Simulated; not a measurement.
# Single-point calculation of Ti₁₆HI (part 1 of 2)

Ti₁₆HI (slab, 18 atoms in the cell), computed with DFT PBE+D3(BJ), scalar-relativistic, plane waves, PAW, no spin polarisation.

The structure derives from an entry of the Crystallography Open Database. It belongs to a series of runs on one base structure; here: the whole at its places in the relaxed adsorbed structure.

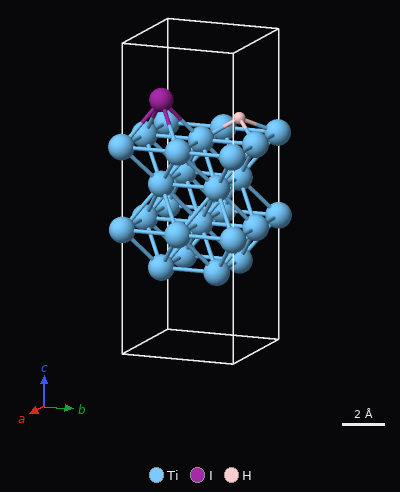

Fig. 1: The structure as given in the input (ball-and-stick view of the cell of the calculation, with the vacuum cut short, seen slightly off an axis). An atom can appear more than once, as a periodic image.

### Input file
```yaml
crystal:
  lattice:
    - [5.7102790035, 0.0, 0.0]
    - [0.0, 5.7102790035, 0.0]
    - [0.0, 0.0, 24.0566655087]
  atoms:
    - { symbol: Ti, position: [0.25, 0.25, 0.3325481662] }
    - { symbol: Ti, position: [0.25, 0.75, 0.3325481662] }
    - { symbol: Ti, position: [0.75, 0.25, 0.3325481662] }
    - { symbol: Ti, position: [0.75, 0.75, 0.3325481662] }
    - { symbol: Ti, position: [0.5, 0.5, 0.4164703749] }
    - { symbol: Ti, position: [0.5, 0.0, 0.4164703749] }
    - { symbol: Ti, position: [0.0, 0.5, 0.4164703749] }
    - { symbol: Ti, position: [0.0, 0.0, 0.4164703749] }
    - { symbol: Ti, position: [0.7499224883, 0.7499485159, 0.5036810038] }
    - { symbol: Ti, position: [0.7497096097, 0.2497933445, 0.5023875715] }
    - { symbol: Ti, position: [0.2499844398, 0.749987372, 0.5008605409] }
    - { symbol: Ti, position: [0.2496649244, 0.2498162019, 0.5036771979] }
    - { symbol: Ti, position: [0.0051060576, -0.0053216901, 0.5850149574] }
    - { symbol: Ti, position: [0.004637048, 0.5048667257, 0.5849153157] }
    - { symbol: Ti, position: [0.4948619838, -0.005231965, 0.5850246665] }
    - { symbol: Ti, position: [0.4945029508, 0.5050012025, 0.5849411802] }
    - { symbol: I, position: [-0.2502272079, 0.2500373979, 0.673252795] }
    - { symbol: H, position: [0.2495514478, 0.7492780439, 0.6213150476] }
basis:
  ecutwfc: 420
kpoints:
  mp_grid: { grid: [4, 4, 1] }
hamiltonian:
  xc: pbe
  dispersion: d3bj
scf:
  occupations: { method: gaussian, width: 0.1 }
output:
  forces: true
  eigenvalues: true
  write_density: true
  volumetric_format: npy
efield:
  axis: 3
  dipole_correction: true
  ramp_width: 0.04
```

Run as:
```bash
dft run input.yaml --threads 4 --pin off --max-ram 10240MiB --backend cpu --events-out ev --progress --plain --runs-dir out
```

### Output
```
Engine: dft, x86_64-unknown-linux-gnu
Pseudopotentials: kind: paw
Pseudopotential: Ti, paw, valence charge 12, recommended cutoff 420 eV (normal), Ti.paw
Pseudopotential: I, paw, valence charge 17, recommended cutoff 420 eV (normal), I.paw
Pseudopotential: H, paw, valence charge 1, recommended cutoff 420 eV (normal), H.paw
Functional definition: PBE
  parameter kappa = 0.804
  parameter beta = 0.06672455060314922
  exchange = pbe_x(kappa = kappa, mu = beta*pi^2/3)
  correlation = pbe_c(beta = beta)
Crystal: 18 atoms, lattice volume = 784.423 Å³
Basis set: ecut = 420 eV, 15437 PW (Γ), exchange–correlation on 80×80×324 points (8 copies of the dense FFT grid, shifted against one another)
Bands: 126, of which v1, the nominal top of the filled ones, is band 105 counted from 1 (104 counted from 0)
Symmetry: 1 space group operations
Space group: P1 (ITA 1), of the structure as read, at distance tolerance 9.2e-5 Å
k-points: 10 of 16 (time reversal used)
Non-local potential: Ti, projectors of the file, l = 0: 3, l = 1: 2, l = 2: 3, l = 3: 1
Non-local potential: I, projectors of the file, l = 0: 2, l = 1: 2, l = 2: 2, l = 3: 2
Non-local potential: H, projectors of the file, l = 0: 2, l = 1: 1
PAW form: soft (Blöchl's): semilocal exchange-correlation on the pseudo side does not see the compensation charge
PAW one-centre angular grid: Ti, 590 points (default); XC on 64 Gauss nodes
PAW one-centre angular grid: I, 590 points (default); XC on 64 Gauss nodes
PAW one-centre angular grid: H, 110 points (default); XC on 64 Gauss nodes
Initial density: superposition of atomic densities (neutral atoms: chi_scale 0, normalization atom), corrected by the library's trained network
Initial wavefunctions: pseudopotential atomic-orbital guess
Functional: x = pbe(κ = 0.804, μ = 0.2195149727645171), c = pbe(β = 0.06672455060314922)
SCF iter   1: F=—  HF=-47527.320731 eV  |F-HF|=—  |Δ(HF+E_count)|=         —  Δρ=8.18e-3  dr2=8.24e0  ethr=1.77e-3  p=0.029 e·Å  D=6.78e-3 V/Å  ΔV_dip=-0.16 eV  dr2_dipole=3.25e0  V_vac-E_F(+/−)=3.58/3.74 eV  ⟨swp⟩=8.8  Hψ=5841  notcnv=0
efield: sawtooth ramp at fractional position 0.9829 (placed from the atoms, in the widest stretch of the axis that holds none; the zero of the levels goes with the place), width 0.0400; the density the first Hamiltonian is built on has a dipole p = 0.029 e·Å; the dipole correction subtracts the counter field D = 6.78e-3 V/Å, which shifts the + side's vacuum level by -0.16 eV against the − side's; the planar-averaged density in the ramp window peaks in size at 8.2e-5 e/Å³
preconditioner: auto → LDOS  [metal: Δε(μ)=0.028 eV  Ē_g=2.914 eV  σ=0.100 eV  W_gap=0.16  n_scr=120 (ndim 8)  ℏωp=11.2 eV  f_vac=0.543  D(μ)=28.39/eV (n_scr^D=222)  β→1.0]
SCF iter   2: F=—  HF=-47527.237080 eV  |F-HF|=—  |Δ(HF+E_count)|=   8.37e-2  Δρ=1.92e-3  dr2=5.17e-2  ethr=1.77e-3  p=0.006 e·Å  D=1.39e-3 V/Å  ΔV_dip=-0.03 eV  dr2_dipole=5.49e-4  V_vac-E_F(+/−)=3.99/4.02 eV  ⟨swp⟩=1.2  Hψ=1454  notcnv=0  defer=9
SCF iter   3: F=—  HF=-47527.243227 eV  |F-HF|=—  |Δ(HF+E_count)|=   6.15e-3  Δρ=1.21e-3  dr2=2.96e-2  ethr=2.46e-5  p=0.056 e·Å  D=1.29e-2 V/Å  ΔV_dip=-0.31 eV  dr2_dipole=1.69e-4  V_vac-E_F(+/−)=3.74/4.05 eV  ⟨swp⟩=3.0  Hψ=2420  notcnv=0  defer=41
SCF iter   4: F=—  HF=-47527.238008 eV  |F-HF|=—  |Δ(HF+E_count)|=   5.22e-3  Δρ=2.78e-4  dr2=3.39e-3  ethr=1.41e-5  p=0.042 e·Å  D=9.65e-3 V/Å  ΔV_dip=-0.23 eV  dr2_dipole=1.05e-3  V_vac-E_F(+/−)=3.83/4.06 eV  ⟨swp⟩=2.0  Hψ=2121  notcnv=0  defer=41
SCF iter   5: F=—  HF=-47527.237949 eV  |F-HF|=—  |Δ(HF+E_count)|=   5.86e-5  Δρ=1.14e-4  dr2=3.14e-4  ethr=1.61e-6  p=0.045 e·Å  D=1.03e-2 V/Å  ΔV_dip=-0.25 eV  dr2_dipole=8.89e-7  V_vac-E_F(+/−)=3.83/4.08 eV  ⟨swp⟩=2.0  Hψ=1607  notcnv=0  defer=41
SCF iter   6: F=—  HF=-47527.238080 eV  |F-HF|=—  |Δ(HF+E_count)|=   1.31e-4  Δρ=8.16e-5  dr2=1.87e-4  ethr=1.49e-7  p=0.046 e·Å  D=1.05e-2 V/Å  ΔV_dip=-0.25 eV  dr2_dipole=1.81e-6  V_vac-E_F(+/−)=3.84/4.09 eV  ⟨swp⟩=2.5  Hψ=2114  notcnv=0  defer=41
SCF iter   7: F=—  HF=-47527.238130 eV  |F-HF|=—  |Δ(HF+E_count)|=   4.95e-5  Δρ=3.12e-5  dr2=2.53e-5  ethr=8.88e-8  p=0.048 e·Å  D=1.11e-2 V/Å  ΔV_dip=-0.27 eV  dr2_dipole=6.17e-8  V_vac-E_F(+/−)=3.84/4.10 eV  ⟨swp⟩=2.5  Hψ=1534  notcnv=0  defer=41
SCF iter   8: F=—  HF=-47527.237741 eV  |F-HF|=—  |Δ(HF+E_count)|=   3.89e-4  Δρ=1.54e-5  dr2=4.28e-6  ethr=1.20e-8  p=0.049 e·Å  D=1.12e-2 V/Å  ΔV_dip=-0.27 eV  dr2_dipole=1.22e-8  V_vac-E_F(+/−)=3.84/4.11 eV  ⟨swp⟩=3.0  Hψ=1635  notcnv=0  defer=14
SCF iter   9: F=—  HF=-47527.237745 eV  |F-HF|=—  |Δ(HF+E_count)|=   4.12e-6  Δρ=8.92e-6  dr2=2.45e-6  ethr=2.04e-9  p=0.049 e·Å  D=1.13e-2 V/Å  ΔV_dip=-0.27 eV  dr2_dipole=6.25e-7  V_vac-E_F(+/−)=3.84/4.11 eV  ⟨swp⟩=2.9  Hψ=1586  notcnv=0  defer=14
SCF iter  10: F=—  HF=-47527.237746 eV  |F-HF|=—  |Δ(HF+E_count)|=   7.98e-7  Δρ=3.35e-6  dr2=1.59e-7  ethr=1.17e-9  p=0.049 e·Å  D=1.14e-2 V/Å  ΔV_dip=-0.27 eV  dr2_dipole=7.62e-10  V_vac-E_F(+/−)=3.84/4.11 eV  ⟨swp⟩=2.0  Hψ=1479  notcnv=0  defer=14
SCF iter  11: F=—  HF=-47527.237746 eV  |F-HF|=—  |Δ(HF+E_count)|=   2.53e-7  Δρ=2.21e-6  dr2=1.06e-7  ethr=4.76e-11  p=0.049 e·Å  D=1.14e-2 V/Å  ΔV_dip=-0.27 eV  dr2_dipole=8.49e-9  V_vac-E_F(+/−)=3.84/4.11 eV  ⟨swp⟩=17.2  Hψ=5618  notcnv=0
SCF iter  12: F=-47527.237746 eV  HF=-47527.237746 eV  |F-HF|=1.07e-8  |Δ(HF+E_count)|=   5.81e-8  Δρ=9.96e-7  dr2=2.57e-8  ethr=4.76e-11  p=0.049 e·Å  D=1.14e-2 V/Å  ΔV_dip=-0.27 eV  dr2_dipole=1.50e-9  V_vac-E_F(+/−)=3.84/4.11 eV  ⟨swp⟩=4.2  Hψ=2900  notcnv=0
SCF 1 converged in 12 iterations: F = -47527.237746 eV  dr2 = 2.57e-8
  greatest PAW one-centre occupation: 0.999 electrons in one spin orbital (limit 2), on the Ti atom at site 9 (counted from 0), in its partial waves of l = 0
```

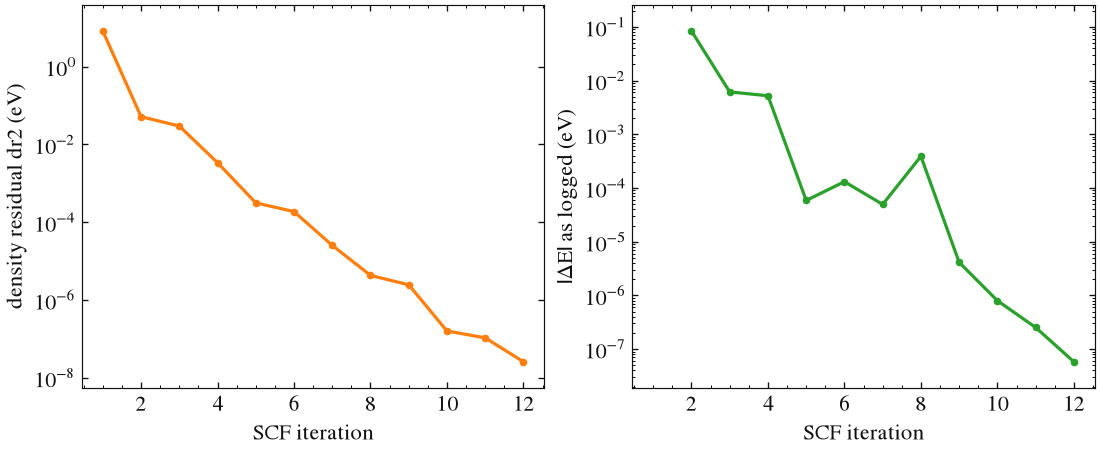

Fig. 2: Convergence of the self-consistent field: density residual dr2 and size of the energy change against the SCF iteration. The residual falls at every step.

```
SCF converged after 12 iterations
Free energy (F): -47527.237746 eV
Harris-Foulkes:  -47527.237746 eV  (|F-HF|=1.07e-8)
Internal energy: -47527.071418 eV  (E = F + TS)
E sigma→0 (E₀):  -47527.154582 eV
Entropy (-TS):   -0.166327 eV (-9.240 meV/atom)
Fermi energy:    2.847467 eV
Dipole field:    D = 0.011388 V/Å  (p = 0.049366 e·Å, saw-weighted, corrected)
Work function:   Φ+ = 3.8380 eV   Φ− = 4.1119 eV
Levels:          The Fermi level and band energies are counted from a zero that moves with the ramp; work functions are not
--- Per-component energies (eV) ---
  E_band       = -4986.289904
  E_kinetic    = 4561.327142
  E_local      = -206403.717782  (includes V_loc(G=0)·N_el)
  E_nonlocal   = 49.433282
  E_hartree    = 101024.371438
  E_xc         = -1691.195348
  E_vxc        = -2084.030474  (∫ρ·V_xc dr)
  E_paw        = -21583.218670  (= ΣΔE_a)
  E_vpaw       = -3159.528524  (= ΣTr[D̂ρ^β])
  E_aug_tail   = 0.000770  (compensation charges beyond the density's cutoff)
  E_efield     = 0.000281  (sawtooth field / dipole correction)
  E_vefield    = 1.475415  (∫n·V_field dr)
  E_ewald      = 76523.692801
  E_disp       = -7.765332  (pairwise vdW)
  E_smearing   = -0.166327  (= −TS)
  E_closure    = 0.000000  (closes the sum)
  Σ components = -47527.237746   (vs F -47527.237746, Δ=0.00e0)
--- Forces (eV/Å), atoms counted from 1 ---
  atom   1  Ti    -0.00001957     0.00011139     0.46507353
  atom   2  Ti    -0.00014134    -0.00036669     0.53079185
  atom   3  Ti     0.00003675     0.00036671     0.50800072
  atom   4  Ti    -0.00029037    -0.00036765     0.46495655
  atom   5  Ti     0.03942033    -0.04192382    -0.49011668
  atom   6  Ti     0.03910309     0.03961888    -0.49406605
  atom   7  Ti    -0.04254177    -0.04206631    -0.48994988
  atom   8  Ti    -0.04253093     0.04012963    -0.49317137
  atom   9  Ti     0.00024668     0.00070384    -0.00005877
  atom  10  Ti     0.00081268     0.00193847     0.00135235
  atom  11  Ti    -0.00126091    -0.00060566    -0.00019192
  atom  12  Ti     0.00472981     0.00098915     0.00072068
  atom  13  Ti    -0.00560226    -0.00026201    -0.00628188
  atom  14  Ti     0.00360292    -0.00130291     0.00789080
  atom  15  Ti     0.00064498     0.00176242    -0.00772505
  atom  16  Ti     0.00122219    -0.00392228     0.00323651
  atom  17  I      0.00005443    -0.00061521     0.00131928
  atom  18  H      0.00251212     0.00580983    -0.00190467
  max |Σ_I F_I| component: 1.24e-4 eV/Å
--- Band table (eV; the first three rows and the last of 10) ---
```

Run time: the PBE+D3(BJ) single point behind this (18 atoms in its input) took 15 s of wall time on 4 threads of Intel Xeon 6975P-C (Granite Rapids), with a peak memory of 2.3 GiB. The host was shared, so the time is rough. The program was a development build.
